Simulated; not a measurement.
Read the following structure.

```cif
data_structure
_symmetry_space_group_name_H-M 'P 1'
_symmetry_Int_Tables_number 1
_cell_length_a 5.3372
_cell_length_b 5.3372
_cell_length_c 5.1938
_cell_angle_alpha 90.000
_cell_angle_beta 90.000
_cell_angle_gamma 120.000
_cell_volume 128.13
loop_
_atom_site_label
_atom_site_type_symbol
_atom_site_fract_x
_atom_site_fract_y
_atom_site_fract_z
_atom_site_occupancy
C1 C 0.00000 0.00000 0.37940 1
C2 C 0.00000 0.00000 0.62060 1
Pt1 Pt 0.00000 0.00000 0.00000 1
Rb1 Rb 0.33333 0.66667 0.27580 1
Rb2 Rb 0.66667 0.33333 0.72420 1
```

Question: Work out the structure from the coordinates.

Answer: The stoichiometry is Rb$_{2}$PtC$_{2}$. Its lattice is primitive hexagonal, its space group P-3m1 (No. 164). In the cell are 2 Rb, 1 Pt, 2 C, which makes 1 formula unit. The C atoms are each bonded to six Rb, one C and one Pt in a distorted cubic arrangement (3.13 to 3.56 Å to Rb, 1.25 Å to C, 1.97 Å to Pt). The coordination shell of Pt holds two C in a linear arrangement at 1.97 Å. The bonds build a three-dimensional framework.

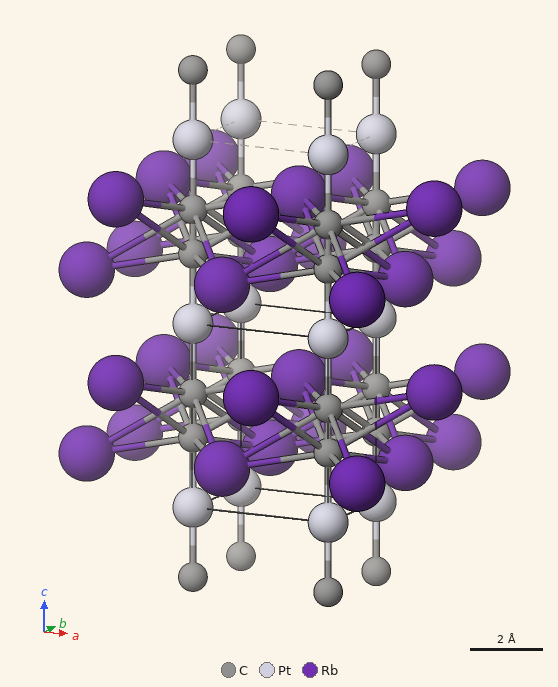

Shown here is a ball-and-stick view of the crystal, taken slightly off an axis. 1×1×2 cells are drawn; the solid outline is the conventional unit cell. Outside the box, the atoms bonded to those within are drawn.

Provenance: a structure as deposited in the Crystallography Open Database, scaled to 98.2 % of the listed volume; not relaxed. It was run through an electronic-structure code as a DFT input.

At this level of theory the cell isn't at rest (force components up to 1.0 eV/Å), so its distances can differ from those at equilibrium, the more so the softer the solid.

Cost: the run behind this (5 atoms in its input) took 61 s on one thread (processor not recorded). The program was a development build.
